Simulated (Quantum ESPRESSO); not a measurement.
Projected density-of-states run, with input and output: Cr (part 2 of 2)

Continued. System: Cr (Im-3m, 1 atom in the cell). Method: Kohn-Sham DFT of a periodic cell, PBE with D3, SSSP 1.3 efficiency PBE, spin-polarised (Quantum ESPRESSO 7.5); cutoff 748.31 eV, 12×12×12 k-mesh, tetrahedra, collinear spins. The structure derives from a Materials Project entry.

Geometry of the input (Å; fractional positions):
```
-1.4844  1.4844  1.4844
1.4844  -1.4844  1.4844
1.4844  1.4844  -1.4844
Cr 0.0000  0.0000  0.0000
```

### The program's output, continued
```
     iteration #  9     ecut=    55.00 Ry     beta= 0.20
     Davidson diagonalization with overlap
     ethr =  9.90E-06,  avg # of iterations =  1.0

     negative rho (up, down):  3.230E-04 3.072E-04

     total energy              =    -175.50567924 Ry
     estimated scf accuracy    <       0.00128832 Ry

     total magnetization       =     0.10 Bohr mag/cell
     absolute magnetization    =     0.13 Bohr mag/cell

     iteration # 10     ecut=    55.00 Ry     beta= 0.20
     Davidson diagonalization with overlap
     ethr =  9.20E-06,  avg # of iterations =  1.4

     negative rho (up, down):  3.261E-04 3.041E-04

     total energy              =    -175.50667060 Ry
     estimated scf accuracy    <       0.00012031 Ry

     total magnetization       =    -0.01 Bohr mag/cell
     absolute magnetization    =     0.01 Bohr mag/cell

     iteration # 11     ecut=    55.00 Ry     beta= 0.20
     Davidson diagonalization with overlap
     ethr =  8.59E-07,  avg # of iterations =  1.2

     negative rho (up, down):  3.243E-04 3.054E-04

     total energy              =    -175.50668292 Ry
     estimated scf accuracy    <       0.00010670 Ry

     total magnetization       =    -0.02 Bohr mag/cell
     absolute magnetization    =     0.02 Bohr mag/cell

     iteration # 12     ecut=    55.00 Ry     beta= 0.20
     Davidson diagonalization with overlap
     ethr =  7.62E-07,  avg # of iterations =  1.0

     negative rho (up, down):  3.139E-04 3.152E-04

     total energy              =    -175.50667355 Ry
     estimated scf accuracy    <       0.00008519 Ry

     total magnetization       =    -0.02 Bohr mag/cell
     absolute magnetization    =     0.02 Bohr mag/cell

     iteration # 13     ecut=    55.00 Ry     beta= 0.20
     Davidson diagonalization with overlap
     ethr =  6.08E-07,  avg # of iterations =  1.4

     negative rho (up, down):  3.137E-04 3.152E-04

     total energy              =    -175.50668962 Ry
     estimated scf accuracy    <       0.00000321 Ry

     total magnetization       =     0.00 Bohr mag/cell
     absolute magnetization    =     0.00 Bohr mag/cell

     iteration # 14     ecut=    55.00 Ry     beta= 0.20
     Davidson diagonalization with overlap
     ethr =  2.30E-08,  avg # of iterations =  1.0

     negative rho (up, down):  3.151E-04 3.138E-04

     total energy              =    -175.50668888 Ry
     estimated scf accuracy    <       0.00000294 Ry

     total magnetization       =     0.00 Bohr mag/cell
     absolute magnetization    =     0.00 Bohr mag/cell

     iteration # 15     ecut=    55.00 Ry     beta= 0.20
     Davidson diagonalization with overlap
     ethr =  2.10E-08,  avg # of iterations =  2.0

     negative rho (up, down):  3.147E-04 3.144E-04

     total energy              =    -175.50669543 Ry
     estimated scf accuracy    <       0.00000132 Ry

     total magnetization       =    -0.00 Bohr mag/cell
     absolute magnetization    =     0.00 Bohr mag/cell

     iteration # 16     ecut=    55.00 Ry     beta= 0.20
     Davidson diagonalization with overlap
     ethr =  9.40E-09,  avg # of iterations =  1.0

     negative rho (up, down):  3.148E-04 3.145E-04

     total energy              =    -175.50669437 Ry
     estimated scf accuracy    <       0.00000022 Ry

     total magnetization       =    -0.00 Bohr mag/cell
     absolute magnetization    =     0.00 Bohr mag/cell

     iteration # 17     ecut=    55.00 Ry     beta= 0.20
     Davidson diagonalization with overlap
     ethr =  1.56E-09,  avg # of iterations =  1.0

     negative rho (up, down):  3.146E-04 3.147E-04

     total energy              =    -175.50669445 Ry
     estimated scf accuracy    <       0.00000008 Ry

     total magnetization       =    -0.00 Bohr mag/cell
     absolute magnetization    =     0.00 Bohr mag/cell

     iteration # 18     ecut=    55.00 Ry     beta= 0.20
     Davidson diagonalization with overlap
     ethr =  5.53E-10,  avg # of iterations =  1.5

     negative rho (up, down):  3.147E-04 3.147E-04

     Magnetic moment per site  (integrated on atomic sphere of radius R)
     atom   1 (R=0.412)  charge= 12.3061  magn=  0.0000

     End of self-consistent calculation

     Number of k-points >= 100: set verbosity='high' to print the bands.

     the Fermi energy is    16.8028 ev

!    total energy              =    -175.50669445 Ry
     estimated scf accuracy    <          1.4E-10 Ry

     The total energy is the sum of the following terms:
     one-electron contribution =     -65.29881446 Ry
     hartree contribution      =      39.27664686 Ry
     xc contribution           =     -22.32467475 Ry
     ewald contribution        =    -127.13690784 Ry
     DFT-D3 Dispersion         =      -0.02294426 Ry

     total magnetization       =     0.00 Bohr mag/cell
     absolute magnetization    =     0.00 Bohr mag/cell

     convergence has been achieved in  18 iterations

     negative rho (up, down):  3.147E-04 3.147E-04

     Forces acting on atoms (cartesian axes, Ry/au):

     atom    1 type  1   force =     0.00000000    0.00000000    0.00000000

     Total force =     0.000000     Total SCF correction =     0.000000

     Computing stress (Cartesian axis) and pressure

     negative rho (up, down):  3.147E-04 3.147E-04
          total   stress  (Ry/bohr**3)                   (kbar)     P=     -294.72
  -0.00200346  -0.00000000  -0.00000000         -294.72       -0.00       -0.00
  -0.00000000  -0.00200346  -0.00000000           -0.00     -294.72       -0.00
  -0.00000000  -0.00000000  -0.00200346           -0.00       -0.00     -294.72

=------------------------------------------------------------------------------=
   JOB DONE.
=------------------------------------------------------------------------------=
```

### File nscf.out
```
This program is part of the open-source Quantum ESPRESSO suite
     for quantum simulation of materials; please cite
         "P. Giannozzi et al., J. Phys.:Condens. Matter 21 395502 (2009);
         "P. Giannozzi et al., J. Phys.:Condens. Matter 29 465901 (2017);
         "P. Giannozzi et al., J. Chem. Phys. 152 154105 (2020);
          URL
     in publications or presentations arising from this work. More details at

     Atomic positions and unit cell read from directory:
     ./tmp/pwscf.save/

     Message from routine setup:
     using ibrav=0 with symmetry is DISCOURAGED, use correct ibrav instead
     [opt_tetra]  Optimized tetrahedron method is used.

     G-vector sticks info
     --------------------
     sticks:   dense  smooth     PW     G-vecs:    dense   smooth      PW
     Sum         781     391    155                13811     4897    1205

     Using Slab Decomposition

     bravais-lattice index     =            0
     lattice parameter (alat)  =       4.8588  a.u.
     unit-cell volume          =      88.2984 (a.u.)^3
     number of atoms/cell      =            1
     number of atomic types    =            1
     number of electrons       =        14.00
     number of Kohn-Sham states=           16
     kinetic-energy cutoff     =      55.0000  Ry
     charge density cutoff     =     440.0000  Ry
     Exchange-correlation=  SLA  PW   PBX  PBC
                           (   1   4   3   4   0   0   0)

     celldm(1)=   4.858755  celldm(2)=   0.000000  celldm(3)=   0.000000
     celldm(4)=   0.000000  celldm(5)=   0.000000  celldm(6)=   0.000000

     crystal axes: (cart. coord. in units of alat)
               a(1) = (  -0.577350   0.577350   0.577350 )
               a(2) = (   0.577350  -0.577350   0.577350 )
               a(3) = (   0.577350   0.577350  -0.577350 )

     reciprocal axes: (cart. coord. in units 2 pi/alat)
               b(1) = ( -0.000000  0.866025  0.866025 )
               b(2) = (  0.866025 -0.000000  0.866025 )
               b(3) = (  0.866025  0.866025  0.000000 )

     PseudoPot. # 1 for Cr read from file:
     cr_pbe_v1.5.uspp.F.UPF
     Pseudo is Ultrasoft + core correction, Zval = 14.0
     Generated by new atomic code, or converted to UPF format
     Using radial grid of  857 points,  6 beta functions with:
                l(1) =   0
                l(2) =   0
                l(3) =   1
                l(4) =   1
                l(5) =   2
                l(6) =   2
     Q(r) pseudized with  8 coefficients,  rinner =    0.950   0.950   0.950
                                                       0.950   0.950

     atomic species   valence    mass     pseudopotential
     Cr               14.00    51.99610     Cr( 1.00)

     Starting magnetic structure
     atomic species   magnetization
     Cr              0.214

     48 Sym. Ops., with inversion, found

   Cartesian axes

     site n.     atom                  positions (alat units)
         1        Cr     tau(   1) = (   0.0000000   0.0000000   0.0000000  )

     --------------------------------------------
     DFT-D3 Dispersion Correction (3-body terms):
     --------------------------------------------
       Reference C6 values for interpolation:

         atom   Coordination number   C6
         Cr         0.000          1381.48
         Cr         1.827           571.38
         Cr        10.619           306.69

       Values used:

         atom   Coordination number  R0_AB[au]  C6      C8
         Cr        10.117            3.252    306.69  28303.74

         Molecular C6 ( Ry / a.u.^6 ) =       306.69

     number of k points=   195 (tetrahedron method)

     Number of k-points >= 100: set verbosity='high' to print them.

     Dense  grid:    13811 G-vectors     FFT dimensions: (  36,  36,  36)

     Smooth grid:     4897 G-vectors     FFT dimensions: (  24,  24,  24)

     Check: negative core charge=   -0.000009
     Generating pointlists ...
     new r_m :   0.4125 (alat units)  2.0042 (a.u.) for type    1

     The potential is recalculated from file :
     ./tmp/pwscf.save/charge-density

     negative rho (up, down):  3.147E-04 3.147E-04
     Starting wfcs are   10 randomized atomic wfcs +    6 random wfcs

     Band Structure Calculation
     Davidson diagonalization with overlap

     ethr =  7.14E-11,  avg # of iterations = 18.6

     End of band structure calculation

     Number of k-points >= 100: set verbosity='high' to print the bands.

     the Fermi energy is    16.8113 ev
     (compare with:    16.8028 eV, computed in scf)

=------------------------------------------------------------------------------=
   JOB DONE.
=------------------------------------------------------------------------------=
```

### File projwfc.out
```
This program is part of the open-source Quantum ESPRESSO suite
     for quantum simulation of materials; please cite
         "P. Giannozzi et al., J. Phys.:Condens. Matter 21 395502 (2009);
         "P. Giannozzi et al., J. Phys.:Condens. Matter 29 465901 (2017);
         "P. Giannozzi et al., J. Chem. Phys. 152 154105 (2020);
          URL
     in publications or presentations arising from this work. More details at

     ./tmp/pwscf.save/

     IMPORTANT: XC functional enforced from input :
     Exchange-correlation= PBE
                           (   1   4   3   4   0   0   0)
     Any further DFT definition will be discarded
     Please, verify this is what you really want

     G-vector sticks info
     --------------------
     sticks:   dense  smooth     PW     G-vecs:    dense   smooth      PW
     Sum         781     391    155                13811     4897    1205

     Using Slab Decomposition

     Check: negative core charge=   -0.000009

     negative rho (up, down):  3.147E-04 3.147E-04

     Optimized tetrahedron method (read from file)
     [opt_tetra]  Optimized tetrahedron method is used.

     Calling projwave ....

  Problem Sizes
  natomwfc =           10
  nbnd     =           16
  nkstot   =          390
  npwx     =          623
  nkb      =           18

     Atomic states used for projection
     (read from pseudopotential files):

     state #   1: atom   1 (Cr ), wfc  1 (l=0 m= 1)
     state #   2: atom   1 (Cr ), wfc  2 (l=1 m= 1)
     state #   3: atom   1 (Cr ), wfc  2 (l=1 m= 2)
     state #   4: atom   1 (Cr ), wfc  2 (l=1 m= 3)
     state #   5: atom   1 (Cr ), wfc  3 (l=0 m= 1)
     state #   6: atom   1 (Cr ), wfc  4 (l=2 m= 1)
     state #   7: atom   1 (Cr ), wfc  4 (l=2 m= 2)
     state #   8: atom   1 (Cr ), wfc  4 (l=2 m= 3)
     state #   9: atom   1 (Cr ), wfc  4 (l=2 m= 4)
     state #  10: atom   1 (Cr ), wfc  4 (l=2 m= 5)

[... projections at each k point ...]
Lowdin Charges:

     Atom #   1: total charge =  13.6871, s =  2.9691, p =  5.9951, d =  4.7228,
                 spin up      =   6.8435, s =  1.4846,
                 spin up      =   6.8435, p =  2.9976, pz=  0.9992, px=  0.9992, py=  0.9992,
                 spin up      =   6.8435, d =  2.3614, dz2=  0.3743, dxz=  0.5376, dyz=  0.5376, dx2-y2=  0.3743, dxy=  0.5376,
                 spin down    =   6.8435, s =  1.4846,
                 spin down    =   6.8435, p =  2.9976, pz=  0.9992, px=  0.9992, py=  0.9992,
                 spin down    =   6.8435, d =  2.3614, dz2=  0.3743, dxz=  0.5376, dyz=  0.5376, dx2-y2=  0.3743, dxy=  0.5376,
                 polarization =   0.0000, s =  0.0000, p =  0.0000, d =  0.0000,
     Spilling Parameter:   0.0224

=------------------------------------------------------------------------------=
   JOB DONE.
=------------------------------------------------------------------------------=
```

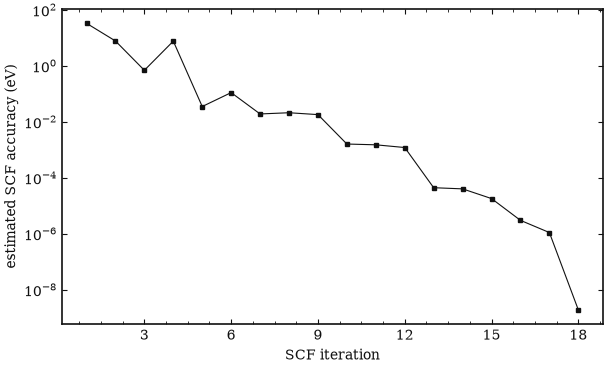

*Convergence of the self-consistent field: estimated SCF accuracy against the iteration.*

The field takes 18 iterations in all.

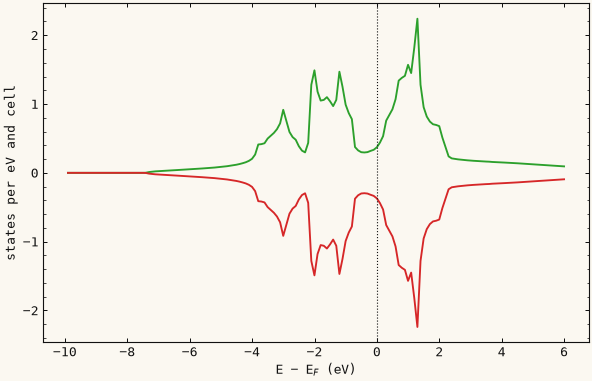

*Density of states from the levels on the mesh of the run, whose fine structure reflects that mesh, with energies from the Fermi level of the run (spin down drawn downwards).*

At the top of the window the curve may fall because the computed bands end.

Run time: the Quantum ESPRESSO run behind this needed 65 s of wall time on one thread of Arm Neoverse V2. The host was shared with other jobs.
